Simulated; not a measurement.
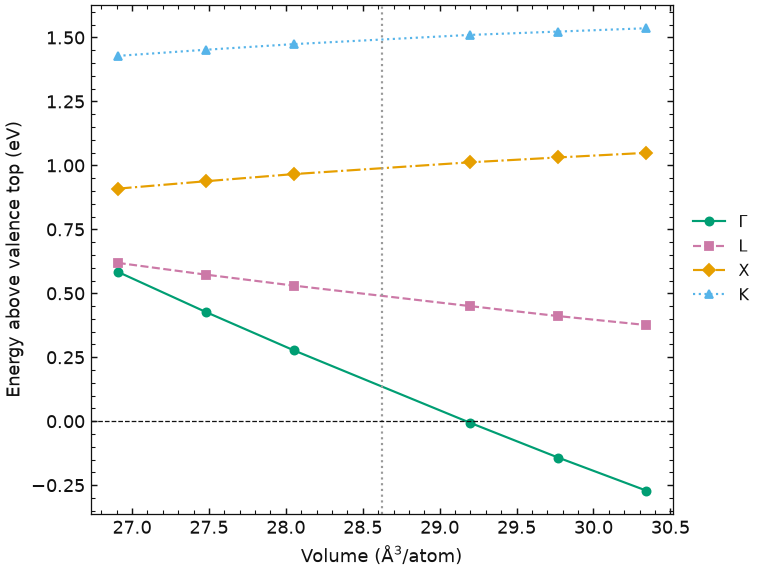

Lowest conduction level at each named k point, counted from the valence-band top at Γ. A negative value at Γ means that the s-like level, then filled, lies under the p-like triplet: the bands are inverted and there is no gap. One run is left out (dotted line).

System: zincblende GaSb, space group F-43m (No. 216), 2 atoms in the primitive cell. The cell is scaled uniformly. Computed with an electronic-structure code: RPBE, built-in PAW, no spin polarisation, no spin-orbit coupling, 8×8×8 k mesh, 420 eV cutoff.

| volume | Γ (eV) | L (eV) | X (eV) | K (eV) |
| --- | --- | --- | --- | --- |
| 26.91 Å³/atom | 0.58 | 0.62 | 0.91 | 1.43 |
| 27.48 Å³/atom | 0.43 | 0.57 | 0.94 | 1.45 |
| 28.05 Å³/atom | 0.28 | 0.53 | 0.97 | 1.47 |
| 29.20 Å³/atom | −0.01 | 0.45 | 1.01 | 1.51 |
| 29.77 Å³/atom | −0.14 | 0.41 | 1.03 | 1.52 |
| 30.34 Å³/atom | −0.27 | 0.38 | 1.05 | 1.54 |

### Estimate the values at 28.62 Å³/atom.

Fits through the other points against the logarithm of the volume give 0.14 eV at Γ, 0.49 eV at L, 0.99 eV at X and 1.49 eV at K (straight lines). The run itself gives 0.13, 0.49, 0.99 and 1.49 eV, within 0.01 eV of the estimates.

### Where does the gap at Γ close?

The gap at Γ closes near 29.17 Å³/atom, by interpolation; on the side of negative values the bands are inverted.

### What are the deformation potentials dE/d ln V?

Straight lines against ln V have slopes of −7.1 eV at Γ, −2.0 eV at L, +1.2 eV at X and +0.9 eV at K.

The PAW data sets were made with another functional. Spin-orbit coupling is left out, which matters for Sb. LDA, GGA and most meta-GGA functionals understate gaps. Measured GaSb has a positive gap at its own volume; this functional understates it.

Wall time of the runs with 2 atoms in the input: RPBE single point (6 runs), 1.7 to 2.4 s each on 2 threads of Arm Neoverse V1; RPBE band structure, 7.1 s on 2 threads of AMD EPYC 7R43 (Zen 3). Launch command of the longest: `dft run input.yaml --threads 2 --pin off --max-ram 5632MiB --backend cpu --events-out ev --progress --plain --runs-dir out`. This isn't a like-for-like benchmark. The hosts were shared, so the times are rough. The program was a development build.
